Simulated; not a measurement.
FeO

```xyz
8
Lattice="3.0016 -1.7330 2.4520 0.0000 3.4660 2.4520 -3.0016 -1.7330 2.4520" Properties=species:S:1:pos:R:3 pbc="T T T"
Fe    0.0000    0.0000    0.0000
Fe    0.0000   -1.7330    2.4520
Fe   -1.5008    0.8665    2.4520
Fe    1.5008    0.8665    2.4520
O    -1.5008   -0.8665    1.2260
O     1.5008   -0.8665    1.2260
O     0.0000    1.7330    1.2260
O     0.0000    0.0000    3.6780
```

Space group Fm-3m; spin-polarised.

These are results of DFT PBEsol, scalar-relativistic, plane waves, PAW, not measurements.

What can the converged valence pseudo-density, electron localisation function and spin density tell about the bonding?

Fe–O (2.12 Å): ρ is about 0.44 e/Å³ halfway; the ELF peaks at about 0.80 in the valence shell of O, 0.6 Å from its nucleus, and is about 0.15 at the midpoint (no shared electron pair shows on this line).
The largest spin moments sit on Fe: +3.4 μB (×4) in one cell of 8 atoms, with smaller moments on O (up to +0.34 μB): parallel main moments, as they must be, since the calculation's own cell holds one magnetic site. The cell of the calculation (2 atoms) carries 4.0 μB of net spin moment.

Does the calculation give a band gap?

It has no gap at the Fermi level in this calculation; for some compounds with open d or f shells that is a failure of the functional, or of the magnetic order tried, and not a property.

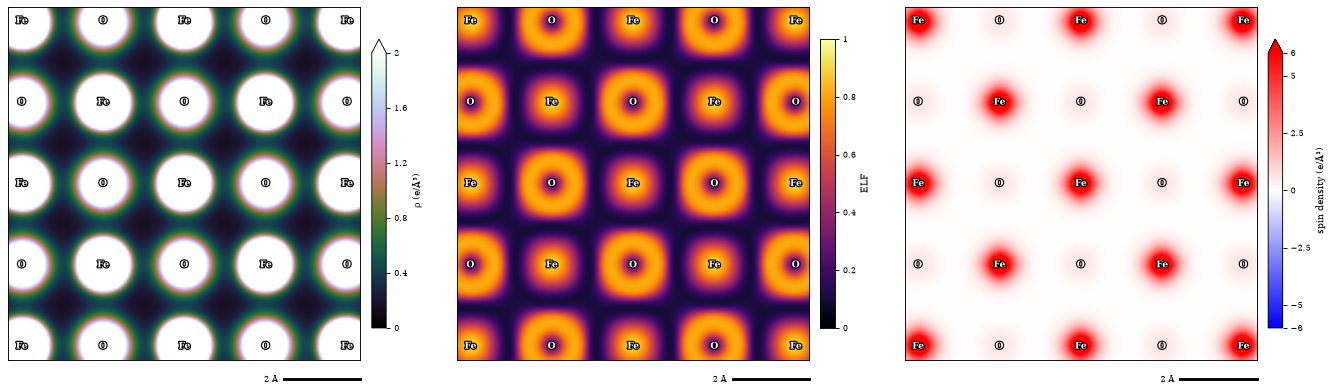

Computed valence pseudo-density, electron localisation function and spin density on the (100) plane of the conventional cell, in this order. 

The density is the valence pseudo-density of a PAW calculation; it isn't the true density close to the nuclei.

Cost: a run of the PBEsol cell relaxation behind this (2 atoms in its input) took 4.3 min of wall time on one thread of Intel Xeon at 2.5 GHz (Skylake/Cascade Lake), with a peak memory of 0.66 GiB. Launch command: `dft run input.yaml --threads 1 --pin off --max-ram 2560MiB --backend cpu --events-out ev --progress --plain --runs-dir out`. The host was shared, and the program was a development build.
